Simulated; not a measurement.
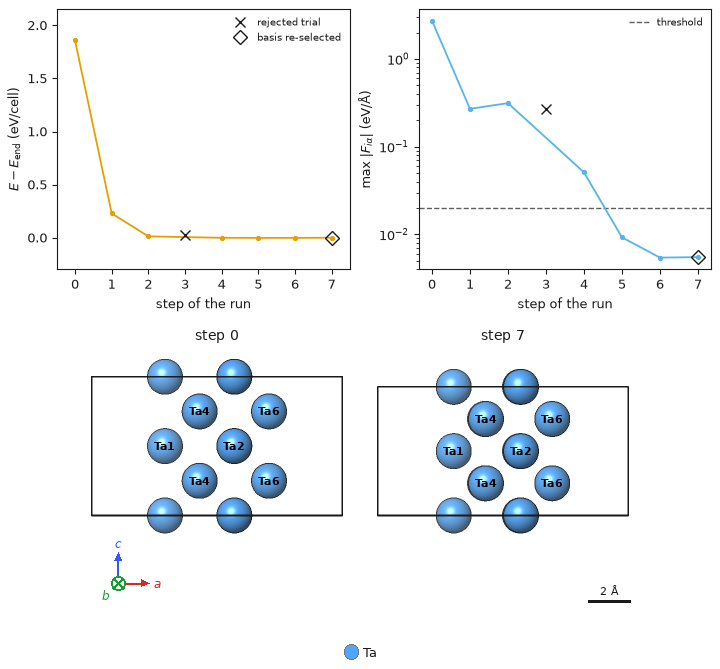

First and last geometry of a relaxation of a wire of composition Ta, with the history of the run. The picture is a spheres-only view of the 2 repeat of the cell, with the vacuum cut short, seen along the b axis.

Case: wire along [0 0 1], 6 atoms a period.

Level of theory: DFT PBE, scalar-relativistic, plane waves, PAW.

Input file:
```yaml
crystal:
  lattice:
    - [14.0, 0.0, 0.0]
    - [0.0, 14.3, 0.0]
    - [0.0, 0.0, 3.3187896401]
  atoms:
    - { symbol: Ta, position: [0.3222076979, 0.5580207979, 0.0] }
    - { symbol: Ta, position: [0.5592641007, 0.3259376063, 0.0] }
    - { symbol: Ta, position: [0.5592641007, 0.5580207979, 0.0] }
    - { symbol: Ta, position: [0.4407358993, 0.4419792021, 0.5] }
    - { symbol: Ta, position: [0.4407358993, 0.6740623937, 0.5] }
    - { symbol: Ta, position: [0.6777923021, 0.4419792021, 0.5] }
basis:
  ecutwfc: 420
kpoints:
  mp_grid: { grid: [1, 1, 16] }
hamiltonian:
  xc: pbe
scf:
  occupations: { method: gaussian, width: 0.05 }
output:
  forces: true
  stress: true
  eigenvalues: true
  populations: true
  write_density: true
  write_potential: true
  elf: true
  volumetric_format: npy
relax:
  adjacent_minimum: "off"
  f_tol: 0.02
  max_steps: 45
  cell: { fix: [a, b, alpha, beta, gamma], stress_tol: 0.03 }
```

Command:
```bash
dft run input.yaml --threads 4 --pin off --max-ram 11264MiB --backend cpu --events-out ev --progress --plain --runs-dir out
```

Q: Read the history and describe the run.

A: It converged. The largest moves relative to the centre of the atoms, 0.14 Å, are those of Ta1, Ta2, Ta5 and Ta6. Along the periodic axis the drawn cell goes c 6.638 → 6.154 Å (−7.3 %). Among the contacts that change: Ta1–Ta5 2.874 → 2.615 Å, Ta1–Ta1 3.319 → 3.077 Å, Ta1–Ta3 3.319 → 3.170 Å, Ta1–Ta4 2.874 → 2.748 Å. Among the angles between lasting bonds that change: Ta1–Ta4–Ta2 180.0° → 176.1°, Ta1–Ta4–Ta3 109.5° → 106.4°, Ta4–Ta2–Ta4 70.5° → 68.1°. The energy falls by 1.858 eV per cell of the calculation in 5 accepted moves (7 points after the start). The largest force component goes from 2.7 to 0.0055 eV/Å. The line search rejected the trial step at point 3 of the run, counted from 0. At 1 point the geometry stayed and the basis and grid were re-selected for the new cell (energy shift of 1.6 meV per cell of the calculation at most each time). The run took 60 s on 4 threads of Arm Neoverse V1, with other jobs on the host, peak memory 1.1 GiB.

| step | E − E(0), meV/atom | largest force component, eV/Å | note |
| --- | --- | --- | --- |
| 0 | 0.00 | 2.7385 |  |
| 1 | -271.50 | 0.2702 |  |
| 2 | -307.62 | 0.3139 |  |
| 3 | -305.87 | 0.2713 | rejected |
| 4 | -309.88 | 0.0510 |  |
| 5 | -309.97 | 0.0093 |  |
| 6 | -309.97 | 0.0054 |  |
| 7 | -309.71 | 0.0055 | same geometry, new basis |
